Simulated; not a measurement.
# TiSe (P6_3/mmc): reference runs

How does TiSe come out in PBEsol? The cell is run as given and disturbed, then over a range of volumes.

Program: an electronic-structure code. These are calculated values, not measurements. Logs are shortened: lines on timing, memory, paths and dates and some standing lists are left out, and cuts for length are marked.

## 1. The structure

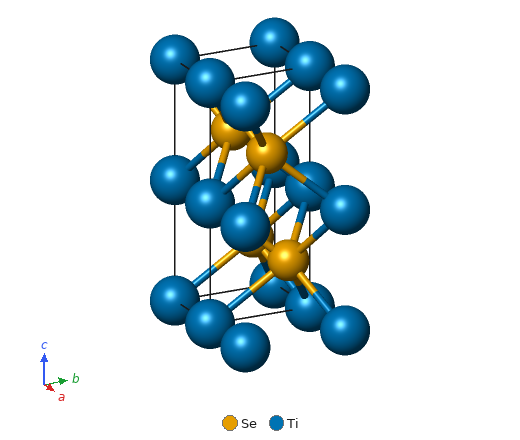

The structure, seen slightly off an axis (selenium amber, titanium blue).

## 2. Single point, PBEsol

input.yaml

```yaml
crystal:
  lattice:
    - [3.559, 0.0, 0.0]
    - [-1.7795, 3.0821844121, 0.0]
    - [0.0, 0.0, 6.22]
  atoms:
    - { symbol: Se, position: [0.6666666667, 0.3333333333, 0.75] }
    - { symbol: Se, position: [0.3333333333, 0.6666666667, 0.25] }
    - { symbol: Ti, position: [0.0, 0.0, 0.5] }
    - { symbol: Ti, position: [0.0, 0.0, 0.0] }
hamiltonian:
  xc: pbesol
  pseudopotentials: { kind: paw }
kpoints:
  mp_grid: { grid: [9, 9, 5] }
scf:
  occupations: { method: fermi_dirac, width: 0.05 }
output:
  forces: true
  stress: true
  eigenvalues: true
```

Potentials or basis: built-in PAW.

Run with:

```console
dft run input.yaml --threads 2 --pin off --max-ram 5632MiB --backend cpu --events-out ev --progress --plain --runs-dir out
```

Standard output:

```text
Warning: RAYON_NUM_THREADS=2 ignored (pool sized by the plan → 2); use --threads N
Engine: dft, x86_64-unknown-linux-gnu
Pseudopotentials: kind: paw
Pseudopotential: Se, paw, valence charge 16, recommended cutoff 420 eV (normal), Se.paw
Pseudopotential: Ti, paw, valence charge 12, recommended cutoff 420 eV (normal), Ti.paw
Functional definition: PBEsol
  exchange = pbesol_x
  correlation = pbesol_c
Crystal: 4 atoms, lattice volume = 68.230 Å³
Basis set: ecut = 420 eV, 1299 PW (Γ), exchange–correlation on 48×48×90 points (8 copies of the dense FFT grid, shifted against one another)
Bands: 34, of which v1, the nominal top of the filled ones, is band 28 counted from 1 (27 counted from 0)
Symmetry: 24 space group operations
Space group: P63/mmc (ITA 194), of the structure as read, at distance tolerance 4.1e-5 Å
k-points: 36 of 405
Non-local potential: Se, projectors of the file, l = 0: 2, l = 1: 2, l = 2: 3, l = 3: 1
Non-local potential: Ti, projectors of the file, l = 0: 3, l = 1: 2, l = 2: 3, l = 3: 1
PAW form: soft (Blöchl's): semilocal exchange-correlation on the pseudo side does not see the compensation charge
PAW frozen core: Se, regenerated for the run's functional, and the local potential with it (the file was generated under x = pbe(κ = 0.804, μ = 0.2195149727645171), c = pbe(β = 0.06672455060314922))
PAW frozen core: Ti, regenerated for the run's functional, and the local potential with it (the file was generated under x = pbe(κ = 0.804, μ = 0.2195149727645171), c = pbe(β = 0.06672455060314922))
PAW one-centre angular grid: Se, 590 points (default); XC on 64 Gauss nodes
PAW one-centre angular grid: Ti, 590 points (default); XC on 64 Gauss nodes
Initial density: superposition of atomic densities (neutral atoms: chi_scale 0, normalization atom), corrected by the library's trained network
Initial wavefunctions: pseudopotential atomic-orbital guess
Functional: x = pbesol(κ = 0.804, μ = 0.12345679012345678), c = pbesol(β = 0.046)
SCF iter   1: F=—  HF=-15800.790721 eV  |F-HF|=—  |Δ(HF+E_count)|=         —  Δρ=6.25e-3  dr2=2.35e-2  ethr=1.77e-3  ⟨swp⟩=5.5  Hψ=4608  notcnv=0
preconditioner: auto → Kerker (q_TF=auto, 2.640 Å⁻¹)  [metal: Δε(μ)=0.038 eV  Ē_g=7.335 eV  σ=0.050 eV  W_gap=0.18  n_scr=22 (ndim 8)  ℏωp=20.1 eV  f_vac=0.000  D(μ)=4.01/eV (n_scr^D=36)]
SCF iter   2: F=—  HF=-15800.784297 eV  |F-HF|=—  |Δ(HF+E_count)|=   6.42e-3  Δρ=2.61e-3  dr2=4.16e-3  ethr=4.19e-5  ⟨swp⟩=2.6  Hψ=2325  notcnv=0
SCF iter   3: F=—  HF=-15800.783422 eV  |F-HF|=—  |Δ(HF+E_count)|=   8.75e-4  Δρ=8.09e-4  dr2=4.88e-4  ethr=7.44e-6  ⟨swp⟩=2.2  Hψ=1692  notcnv=0
SCF iter   4: F=—  HF=-15800.783339 eV  |F-HF|=—  |Δ(HF+E_count)|=   8.26e-5  Δρ=1.76e-4  dr2=2.53e-5  ethr=8.72e-7  ⟨swp⟩=2.0  Hψ=1588  notcnv=0
SCF iter   5: F=—  HF=-15800.783354 eV  |F-HF|=—  |Δ(HF+E_count)|=   1.54e-5  Δρ=5.63e-5  dr2=3.04e-6  ethr=4.52e-8  ⟨swp⟩=2.0  Hψ=2154  notcnv=0
SCF iter   6: F=—  HF=-15800.783353 eV  |F-HF|=—  |Δ(HF+E_count)|=   1.41e-6  Δρ=2.66e-5  dr2=5.86e-7  ethr=5.42e-9  ⟨swp⟩=2.0  Hψ=2161  notcnv=0
SCF iter   7: F=-15800.783353 eV  HF=-15800.783353 eV  |F-HF|=2.39e-8  |Δ(HF+E_count)|=   3.64e-8  Δρ=1.02e-5  dr2=9.45e-8  ethr=1.79e-10  ⟨swp⟩=3.0  Hψ=5028  notcnv=0
SCF 1 converged in 7 iterations: F = -15800.783353 eV  dr2 = 9.45e-8
SCF converged after 7 iterations
Free energy (F): -15800.783353 eV
Harris-Foulkes:  -15800.783353 eV  (|F-HF|=2.39e-8)
Internal energy: -15800.749433 eV  (E = F + TS)
E sigma→0 (E₀):  -15800.766393 eV
Entropy (-TS):   -0.033920 eV (-8.480 meV/atom)
Fermi energy:    14.591300 eV
--- Per-component energies (eV) ---
  E_band       = -913.241267
  E_kinetic    = 790.606360
  E_local      = -5728.511586  (includes V_loc(G=0)·N_el)
  E_nonlocal   = -1163.302545
  E_hartree    = 2770.704056
  E_xc         = -404.258362
  E_vxc        = -444.980083  (∫ρ·V_xc dr)
  E_paw        = -5782.971780  (= ΣΔE_a)
  E_vpaw       = 91.538014  (= ΣTr[D̂ρ^β])
  E_aug_tail   = -0.001018  (compensation charges beyond the density's cutoff)
  E_ewald      = -6285.310229
  E_core_change = 2.295669  (= ΣΔE_core)
  E_smearing   = -0.033920  (= −TS)
  E_closure    = -0.000000  (closes the sum)
  Σ components = -15800.783353   (vs F -15800.783353, Δ=0.00e0)
--- Forces (eV/Å), atoms counted from 1 ---
  atom   1  Se     0.00000000     0.00000000     0.00000000
  atom   2  Se     0.00000000    -0.00000000     0.00000000
  atom   3  Ti     0.00000000    -0.00000000     0.00000000
  atom   4  Ti     0.00000000    -0.00000000     0.00000000
  max |Σ_I F_I| component: 9.25e-18 eV/Å
--- Stress (GPa, compression-positive) ---
       -3.959914       0.000000       0.000000
        0.000000      -3.959914       0.000000
        0.000000       0.000000       5.974289
  P = ⅓ Tr σ = -0.6485 GPa (-6.485 kbar)
--- Band table (eV; the first three rows and the last of 36) ---
  k-point 0: bands = ["-42.5468", "-42.5258", "-34.3344", "-34.3344", "-34.3340", "-34.3340", "-34.3259", "-34.3255", "-34.3225", "-34.3225", "-34.3222", "-34.3222", "-19.0437", "-18.9552", "-18.9552", "-18.9303", "-18.9303", "-18.8052", "-1.2683", "0.1409", "6.9444", "10.3756", "10.3756", "12.2736", "12.6861", "12.9275", "12.9275", "14.1323", "14.1323", "14.1592", "14.1592", "15.7705", "15.7705", "16.9450"]
  k-point 1: bands = ["-42.5448", "-42.5278", "-34.3344", "-34.3344", "-34.3341", "-34.3341", "-34.3259", "-34.3255", "-34.3224", "-34.3224", "-34.3222", "-34.3222", "-19.0214", "-18.9528", "-18.9528", "-18.9327", "-18.9327", "-18.8284", "-1.1600", "-0.0324", "7.3212", "10.5088", "10.5088", "11.1710", "12.3353", "12.3353", "13.4260", "14.2329", "14.2329", "14.7314", "14.7314", "15.7503", "15.7503", "16.2339"]
  k-point 2: bands = ["-42.5395", "-42.5330", "-34.3343", "-34.3343", "-34.3342", "-34.3342", "-34.3258", "-34.3256", "-34.3224", "-34.3224", "-34.3223", "-34.3223", "-18.9624", "-18.9466", "-18.9466", "-18.9389", "-18.9389", "-18.8887", "-0.8574", "-0.4338", "8.3212", "9.6928", "10.9018", "10.9018", "11.5317", "11.5317", "14.2496", "14.5096", "14.5096", "14.8516", "14.8516", "15.2015", "16.4045", "16.4045"]
  k-point 35: bands = ["-42.5313", "-42.5252", "-34.3348", "-34.3348", "-34.3341", "-34.3338", "-34.3247", "-34.3247", "-34.3212", "-34.3211", "-34.3211", "-34.3210", "-19.0134", "-19.0134", "-19.0016", "-19.0016", "-18.9339", "-18.8663", "0.4333", "0.4333", "8.3072", "8.3072", "8.6271", "9.2396", "9.8993", "9.8993", "14.3317", "14.3317", "15.1699", "15.5997", "15.8707", "15.8707", "16.2738", "16.2738"]
```

Run time: 1.9 s. Hardware: 2 threads of Intel Xeon 6975P-C (Granite Rapids), shared host; peak memory 0.41 GiB.

What came out:

* Free energy: -15800.7834 eV
* Pressure: -0.6 GPa
* Band gap on the k mesh: none (metal or under the smearing width)

Levels at points of the mesh, in eV from the Fermi level:
| k point | band 26 | band 27 | band 28 | band 29 | band 30 | band 31 |
| --- | --- | --- | --- | --- | --- | --- |
| (0.00, 0.00, 0.00) | -1.66 | -1.66 | -0.46 | -0.46 | -0.43 | -0.43 |

## 3. Single point, PBEsol (atoms moved at random, drawn with an rms of 0.05 Å)

input.yaml

```yaml
crystal:
  lattice:
    - [3.559, 0.0, 0.0]
    - [-1.7795, 3.0821844121, 0.0]
    - [0.0, 0.0, 6.22]
  atoms:
    - { symbol: Se, position: [0.656519, 0.338641, 0.746998] }
    - { symbol: Se, position: [0.33367, 0.659905, 0.248084] }
    - { symbol: Ti, position: [-0.000985, -0.004712, 0.503616] }
    - { symbol: Ti, position: [-0.012692, 0.006095, -0.001275] }
hamiltonian:
  xc: pbesol
  pseudopotentials: { kind: paw }
kpoints:
  mp_grid: { grid: [9, 9, 5] }
scf:
  occupations: { method: fermi_dirac, width: 0.05 }
output:
  forces: true
  stress: true
  eigenvalues: true
```

Potentials or basis: built-in PAW.

Run with:

```console
dft run input.yaml --threads 2 --pin off --max-ram 5632MiB --backend cpu --events-out ev --progress --plain --runs-dir out
```

Standard output:

```text
Warning: RAYON_NUM_THREADS=2 ignored (pool sized by the plan → 2); use --threads N
[... 7 set-up lines as earlier in the session ...]
Crystal: 4 atoms, lattice volume = 68.230 Å³
Basis set: ecut = 420 eV, 1299 PW (Γ), exchange–correlation on 48×48×90 points (8 copies of the dense FFT grid, shifted against one another)
Bands: 34, of which v1, the nominal top of the filled ones, is band 28 counted from 1 (27 counted from 0)
Symmetry: 1 space group operations
Space group: P1 (ITA 1), of the structure as read, at distance tolerance 4.1e-5 Å
k-points: 203 of 405 (time reversal used)
[... 10 set-up lines as earlier in the session ...]
SCF iter   1: F=—  HF=-15800.761124 eV  |F-HF|=—  |Δ(HF+E_count)|=         —  Δρ=6.27e-3  dr2=2.35e-2  ethr=1.77e-3  ⟨swp⟩=5.6  Hψ=26066  notcnv=0
preconditioner: auto → Kerker (q_TF=auto, 2.640 Å⁻¹)  [metal: Δε(μ)=0.034 eV  Ē_g=7.327 eV  σ=0.050 eV  W_gap=0.16  n_scr=22 (ndim 8)  ℏωp=20.1 eV  f_vac=0.000  D(μ)=3.97/eV (n_scr^D=36)]
SCF iter   2: F=—  HF=-15800.754741 eV  |F-HF|=—  |Δ(HF+E_count)|=   6.38e-3  Δρ=2.64e-3  dr2=4.23e-3  ethr=4.19e-5  ⟨swp⟩=2.4  Hψ=12290  notcnv=0
SCF iter   3: F=—  HF=-15800.753858 eV  |F-HF|=—  |Δ(HF+E_count)|=   8.84e-4  Δρ=8.13e-4  dr2=4.90e-4  ethr=7.55e-6  ⟨swp⟩=2.3  Hψ=9906  notcnv=0
SCF iter   4: F=—  HF=-15800.753776 eV  |F-HF|=—  |Δ(HF+E_count)|=   8.14e-5  Δρ=1.77e-4  dr2=2.60e-5  ethr=8.75e-7  ⟨swp⟩=2.0  Hψ=8939  notcnv=0
SCF iter   5: F=—  HF=-15800.753778 eV  |F-HF|=—  |Δ(HF+E_count)|=   1.69e-6  Δρ=6.45e-5  dr2=4.13e-6  ethr=4.65e-8  ⟨swp⟩=2.0  Hψ=12190  notcnv=0
SCF iter   6: F=—  HF=-15800.753774 eV  |F-HF|=—  |Δ(HF+E_count)|=   3.86e-6  Δρ=3.32e-5  dr2=9.07e-7  ethr=7.37e-9  ⟨swp⟩=2.0  Hψ=12183  notcnv=0
SCF iter   7: F=-15800.753774 eV  HF=-15800.753774 eV  |F-HF|=2.84e-8  |Δ(HF+E_count)|=   1.14e-7  Δρ=8.57e-6  dr2=6.83e-8  ethr=1.79e-10  ⟨swp⟩=3.1  Hψ=26739  notcnv=0
SCF 1 converged in 7 iterations: F = -15800.753774 eV  dr2 = 6.83e-8
SCF converged after 7 iterations
Free energy (F): -15800.753774 eV
Harris-Foulkes:  -15800.753774 eV  (|F-HF|=2.84e-8)
Internal energy: -15800.720109 eV  (E = F + TS)
E sigma→0 (E₀):  -15800.736942 eV
Entropy (-TS):   -0.033665 eV (-8.416 meV/atom)
Fermi energy:    14.590709 eV
--- Per-component energies (eV) ---
  E_band       = -913.225194
  E_kinetic    = 790.723878
  E_local      = -5731.104752  (includes V_loc(G=0)·N_el)
  E_nonlocal   = -1163.292399
  E_hartree    = 2771.967204
  E_xc         = -404.288758
  E_vxc        = -445.018786  (∫ρ·V_xc dr)
  E_paw        = -5782.980119  (= ΣΔE_a)
  E_vpaw       = 91.532359  (= ΣTr[D̂ρ^β])
  E_aug_tail   = -0.001010  (compensation charges beyond the density's cutoff)
  E_ewald      = -6284.039824
  E_core_change = 2.295669  (= ΣΔE_core)
  E_smearing   = -0.033665  (= −TS)
  E_closure    = -0.000000  (closes the sum)
  Σ components = -15800.753774   (vs F -15800.753774, Δ=0.00e0)
--- Forces (eV/Å), atoms counted from 1 ---
  atom   1  Se     0.22112919    -0.15006624     0.21040470
  atom   2  Se    -0.30585369     0.18424996     0.11338508
  atom   3  Ti    -0.25045231     0.14459926    -0.35923997
  atom   4  Ti     0.33517382    -0.17878183     0.03545609
  max |Σ_I F_I| component: 5.90e-6 eV/Å
--- Stress (GPa, compression-positive) ---
       -4.339333       0.923285       0.095865
        0.923285      -3.173770      -0.063455
        0.095865      -0.063455       6.198636
  P = ⅓ Tr σ = -0.4382 GPa (-4.382 kbar)
--- Band table (eV; the first three rows and the last of 203) ---
  k-point 0: bands = ["-42.5452", "-42.5232", "-34.3546", "-34.3543", "-34.3452", "-34.3427", "-34.3420", "-34.3145", "-34.3144", "-34.3066", "-34.3014", "-34.3009", "-19.0433", "-18.9561", "-18.9512", "-18.9302", "-18.9275", "-18.8031", "-1.2699", "0.1412", "6.9435", "10.3285", "10.4178", "12.2472", "12.7127", "12.8661", "12.9562", "14.1334", "14.1383", "14.1638", "14.1695", "15.7653", "15.7927", "16.9452"]
  k-point 1: bands = ["-42.5433", "-42.5251", "-34.3546", "-34.3543", "-34.3452", "-34.3427", "-34.3420", "-34.3145", "-34.3144", "-34.3066", "-34.3014", "-34.3009", "-19.0213", "-18.9537", "-18.9488", "-18.9326", "-18.9298", "-18.8261", "-1.1618", "-0.0319", "7.3200", "10.4618", "10.5466", "11.1694", "12.2906", "12.3655", "13.4308", "14.2293", "14.2411", "14.7128", "14.7460", "15.7429", "15.7690", "16.2475"]
  k-point 2: bands = ["-42.5389", "-42.5295", "-34.3546", "-34.3543", "-34.3452", "-34.3427", "-34.3420", "-34.3145", "-34.3144", "-34.3066", "-34.3014", "-34.3009", "-18.9652", "-18.9475", "-18.9419", "-18.9388", "-18.9356", "-18.8847", "-0.8605", "-0.4320", "8.3188", "9.6899", "10.8528", "10.9338", "11.4941", "11.5755", "14.2403", "14.4971", "14.5283", "14.8266", "14.8749", "15.2162", "16.3652", "16.4475"]
  k-point 202: bands = ["-42.5365", "-42.5189", "-34.3548", "-34.3542", "-34.3446", "-34.3418", "-34.3408", "-34.3148", "-34.3144", "-34.3060", "-34.3007", "-34.2996", "-19.0394", "-19.0070", "-18.9961", "-18.9750", "-18.9536", "-18.8120", "0.0725", "0.3414", "7.7483", "8.4019", "9.3920", "10.0422", "10.1576", "10.5340", "13.3567", "14.3063", "15.0866", "15.6578", "15.8474", "15.8963", "16.3869", "16.9047"]
```

It took 15 s on 2 threads of Intel Xeon 6975P-C (Granite Rapids), shared host; peak memory 0.62 GiB.

What came out:

```
Free energy            : -15800.7538 eV
Pressure               : -0.4 GPa
Largest force          : 0.461 eV/Å
Band gap on the k mesh : none (metal or under the smearing width)
```

Forces in eV/Å, atoms in the order of the input:
```
Se   0.221 -0.150  0.210
Se  -0.306  0.184  0.113
Ti  -0.250  0.145 -0.359
Ti   0.335 -0.179  0.035
```

Levels at points of the mesh, in eV from the Fermi level:
| k point | band 26 | band 27 | band 28 | band 29 | band 30 | band 31 |
| --- | --- | --- | --- | --- | --- | --- |
| (0.00, 0.00, 0.00) | -1.72 | -1.63 | -0.46 | -0.45 | -0.43 | -0.42 |

## 4. Single point, PBEsol, 16.03 Å³/atom (volume scaled by 0.94)

input.yaml

```yaml
crystal:
  lattice:
    - [3.4863469609, 0.0, 0.0]
    - [-1.7431734805, 3.0192650346, 0.0]
    - [0.0, 0.0, 6.0930255962]
  atoms:
    - { symbol: Se, position: [0.6666666667, 0.3333333333, 0.75] }
    - { symbol: Se, position: [0.3333333333, 0.6666666667, 0.25] }
    - { symbol: Ti, position: [0.0, 0.0, 0.5] }
    - { symbol: Ti, position: [0.0, 0.0, 0.0] }
hamiltonian:
  xc: pbesol
  pseudopotentials: { kind: paw }
kpoints:
  mp_grid: { grid: [9, 9, 5] }
scf:
  occupations: { method: fermi_dirac, width: 0.05 }
output:
  forces: true
  stress: true
  eigenvalues: true
```

Run with:

```console
dft run input.yaml --threads 2 --pin off --max-ram 5632MiB --backend cpu --events-out ev --progress --plain --runs-dir out
```

Wall time 2 s (2 threads of Intel Xeon 6975P-C (Granite Rapids), shared host); peak memory 0.41 GiB.

It converged, with:

```
Free energy            : -15800.6965 eV
Pressure               : 7.9 GPa
Band gap on the k mesh : none (metal or under the smearing width)
```

## 5. Single point, PBEsol, 16.38 Å³/atom (volume scaled by 0.96)

Changes to input.yaml since step 4:

```diff
@@ -2,5 +2,5 @@
   lattice:
-    - [3.4863469609, 0.0, 0.0]
-    - [-1.7431734805, 3.0192650346, 0.0]
-    - [0.0, 0.0, 6.0930255962]
+    - [3.510899509, 0.0, 0.0]
+    - [-1.7554497545, 3.040528165, 0.0]
+    - [0.0, 0.0, 6.1359356409]
   atoms:
```

Run with:

```console
dft run input.yaml --threads 2 --pin off --max-ram 5632MiB --backend cpu --events-out ev --progress --plain --runs-dir out
```

Wall time 1.8 s (2 threads of Intel Xeon 6975P-C (Granite Rapids), shared host); peak memory 0.41 GiB.

It converged, with:

| Property | Result |
| --- | --- |
| Free energy | -15800.7502 eV |
| Pressure | 4.7 GPa |
| Band gap on the k mesh | none (metal or under the smearing width) |

(Continued in part 2 of 2.)
